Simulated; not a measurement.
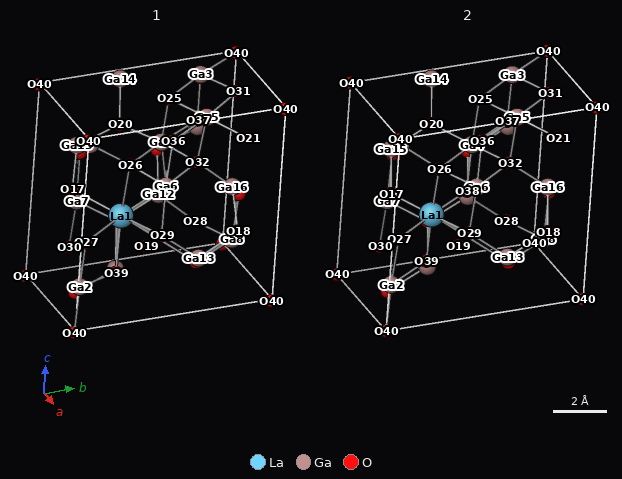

Two geometries of a defect cell of composition LaGa$_{15}$O$_{24}$, drawn at one scale. One is the start of a relaxation, the other its converged end. The picture is a ball-and-stick view of the cell of the calculation (origin shifted), seen slightly off an axis.

Method: DFT PBE, scalar-relativistic, plane waves, PAW. Set-up: plane-wave cutoff 420 eV; k-point mesh 2 × 2 × 2; occupations gaussian; smearing width 0.02 eV; mesh shifted by (0.5, 0.5, 0.5); no spin polarisation; atoms relaxed in a fixed cell; force threshold 0.03 eV/Å; at most 40 steps.

Which geometry has the lower energy?

Structure 1 is the relaxed one. The atom that moves furthest is an O atom (0.46 Å roughly along [−1 2 0]). Largest moves by element: O 0.46 Å, La 0.27 Å, Ga 0.20 Å. The cell stays as it was. Near-neighbour distances that change, for instance: La–O 3.450 → 2.907 Å, La–O 2.042 → 2.435 Å, La–O 2.108 → 2.455 Å, La–O 1.967 → 2.286 Å. Bond angles that change, for instance: La–O–Ga 122.0° → 102.5°, La–O–Ga 122.0° → 102.8°, O–La–O 169.7° → 155.8°. The energy falls by 6.684 eV per cell of the calculation in 7 geometry steps. The largest force component goes from 8.6 to 0.0048 eV/Å. The run took 80 s on 8 threads of Arm Neoverse V2 (shared host), peak memory 2.1 GiB.

Limits of the set-up: the periodic images lie only 7.6 Å apart, so the values are limited by the cell's size.
